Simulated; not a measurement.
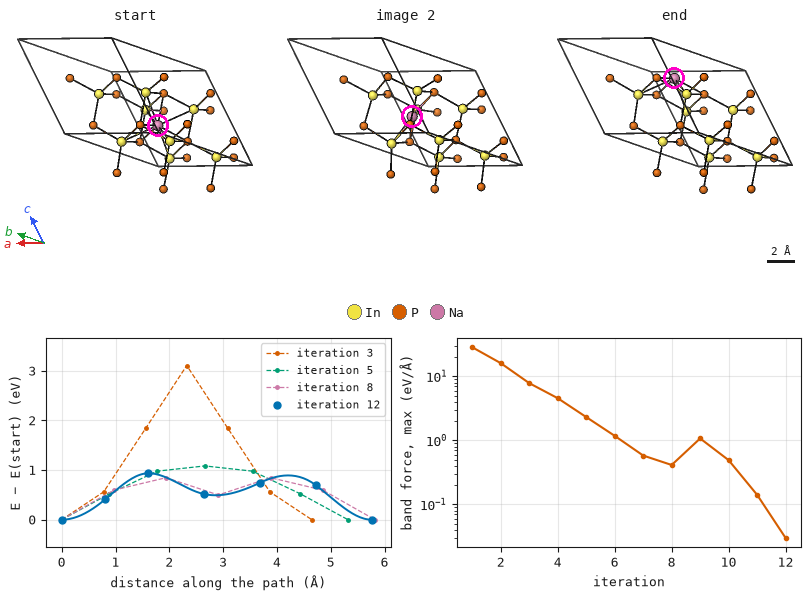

A nudged-elastic-band calculation for a defect cell of composition NaIn$_{8}$P$_{8}$ (cell charge +1) (17 atoms in the cell). Images are numbered from 0 (start) to 6 (end). The plot follows the band through its iterations. The picture is a ball-and-stick view of the reduced simulation cell (origin moved), seen from a free direction. The moving atom is ringed, with any periodic copies. Lengths and directions refer to the drawn axes. Bonds to atoms that aren't drawn are left out.

Theory: DFT PBE, scalar-relativistic, plane waves, PAW.

The input:
```yaml
crystal:
  lattice:
    - [0.0, 5.9597880294, -5.9597880294]
    - [-5.9597880294, 0.0, -5.9597880294]
    - [-5.9597880294, 5.9597880294, 0.0]
  atoms:
    - { symbol: In, position: [0.507508992, -0.0058465, 0.5075274794] }
    - { symbol: In, position: [-0.0058662744, 0.9941657263, 0.507524168] }
    - { symbol: In, position: [0.5007920124, 0.5009517835, 0.5007444247] }
    - { symbol: In, position: [-0.0058268461, 0.5074477753, 0.507516799] }
    - { symbol: In, position: [0.5074993716, -0.0058169116, -0.0058523575] }
    - { symbol: In, position: [0.0008454822, 1.0007789706, 0.0008597676] }
    - { symbol: In, position: [0.5074923242, 0.5074393079, -0.0058131825] }
    - { symbol: In, position: [-0.0057942156, 0.5074349646, -0.0058000153] }
    - { symbol: P, position: [0.6310631862, 0.1240368701, 0.1241312927] }
    - { symbol: P, position: [0.1241021449, 0.1240364538, 0.1241298506] }
    - { symbol: P, position: [0.6250139339, 0.6250071986, 0.1282852461] }
    - { symbol: P, position: [0.1241021604, 0.6309998969, 0.124130661] }
    - { symbol: P, position: [0.6249517212, 0.1284558086, 0.624960722] }
    - { symbol: P, position: [0.1241077081, 0.1240386148, 0.6310815075] }
    - { symbol: P, position: [0.6249860661, 0.6249822989, 0.6249943229] }
    - { symbol: P, position: [0.1283241804, 0.6249928014, 0.6250056771] }
    - { symbol: Na, position: [0.2508468885, 0.2507676124, 0.2508743829] }
total_charge: 1
basis:
  ecutwfc: 420
  xc_grid: 2
kpoints:
  mp_grid: { grid: [3, 3, 3], shift: [0.0, 0.0, 0.0] }
hamiltonian:
  xc: pbe
scf:
  occupations: { method: gaussian, width: 0.02 }
output:
  forces: true
neb:
  images: 5
  f_tol: 0.05
  max_iterations: 70
  order_check: false
  final_atoms:
    - { symbol: In, position: [0.5074393079, -0.0058131825, 0.4908815504] }
    - { symbol: In, position: [0.0007789706, 1.0008597676, 0.4975157796] }
    - { symbol: In, position: [0.5074477753, 0.507516799, 0.4908622719] }
    - { symbol: In, position: [-0.0058465, 0.5075274794, 0.4908100286] }
    - { symbol: In, position: [0.5074349646, -0.0058000153, 0.0041592662] }
    - { symbol: In, position: [-0.0058169116, 0.9941476425, 0.0041698974] }
    - { symbol: In, position: [0.5009517835, 0.5007444247, -0.0024882206] }
    - { symbol: In, position: [-0.0058342737, 0.507524168, 0.0041763801] }
    - { symbol: P, position: [0.6250071986, 0.1282852461, 0.1216936214] }
    - { symbol: P, position: [0.1240364538, 0.1241298506, 0.1277315506] }
    - { symbol: P, position: [0.6249928014, 0.6250056771, 0.1216773411] }
    - { symbol: P, position: [0.1284558086, 0.624960722, 0.1216317482] }
    - { symbol: P, position: [0.6309998969, 0.124130661, 0.6207672818] }
    - { symbol: P, position: [0.1240368701, 0.1241312927, 0.6207686511] }
    - { symbol: P, position: [0.6249822989, 0.6249943229, 0.6250373121] }
    - { symbol: P, position: [0.1240386148, 0.6310815075, 0.6207721695] }
    - { symbol: Na, position: [0.2507676124, 0.2508743829, 0.7475111162] }
```

Command:
```bash
dft run input.yaml --threads 4 --pin off --max-ram 10240MiB --backend cpu --events-out ev --progress --plain --runs-dir out
```

Q: How did the profile develop, and is the result final?

A: The run is converged, with reservations. The band converged in 12 iterations. The largest component of the band force went from 28 to 0.03 eV/Å. The climbing image converged on the top of the path. Its curvatures weren't checked. The first iteration put the highest image at 12.74 eV. The two ends have the same energy, and the highest point, image 2, lies 0.94 eV above the start. The profile has 2 maxima (images 2, 4) with a dip at image 3 (+0.52 eV), so the process runs in steps.

Limits of the set-up: the periodic images lie only 8.4 Å apart, so the values are limited by the cell's size; the cell is charged, on a uniform background, and energies carry no finite-size correction.

The run took 7.4 min on 4 threads of AMD EPYC 9R45 96-Core Processor (Zen 5), with other jobs on the host, peak memory 3.2 GiB.
